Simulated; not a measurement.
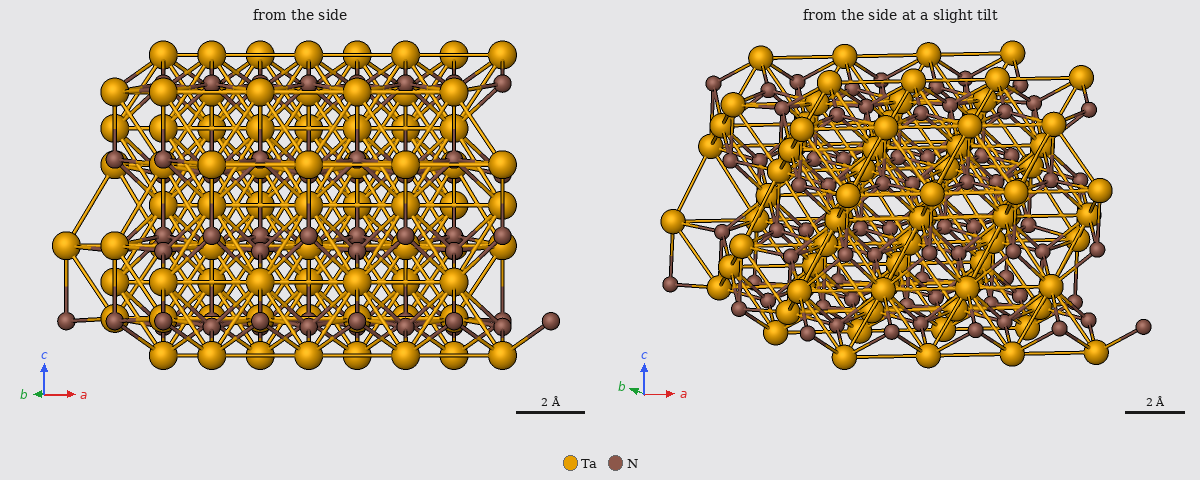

A ball-and-stick picture of a periodic slab, seen from the side and from the side at a slight tilt. The surface normal points up in side views; the vacuum is left out. 4×2 cells are drawn in the plane, with atoms at the edges repeated.

The cell holds 9 Ta, 8 N. The slab was cut from bulk TaN (P6_3/mmc).

Give the termination of both faces.

Answer. The top face ends in Ta, the bottom face in Ta. The two faces are alike.

What is the thickness of the slab?

Answer. About 9 Å from the lowest to the highest atom.

Count the planes and say what each contains, starting at the top.

Answer. Nine planes: Ta / TaN2 / Ta / TaN2 / Ta / TaN2 / Ta / TaN2 / Ta.

What facet is shown?

Answer. (1 0 1).

Origin of the cell: a structure based on an entry of the Crystallography Open Database, from which, or from its relaxed cell, a slab was cut. The atoms were relaxed in a fixed cell with DFT PBEsol, scalar-relativistic, plane waves, PAW.

Timing: the PBEsol relaxation behind this (17 atoms in its input) took 12 min on 2 threads of Intel Xeon Platinum 8259CL (Skylake/Cascade Lake), with a peak memory of 1.6 GiB. The host was shared, and the program was a development build.
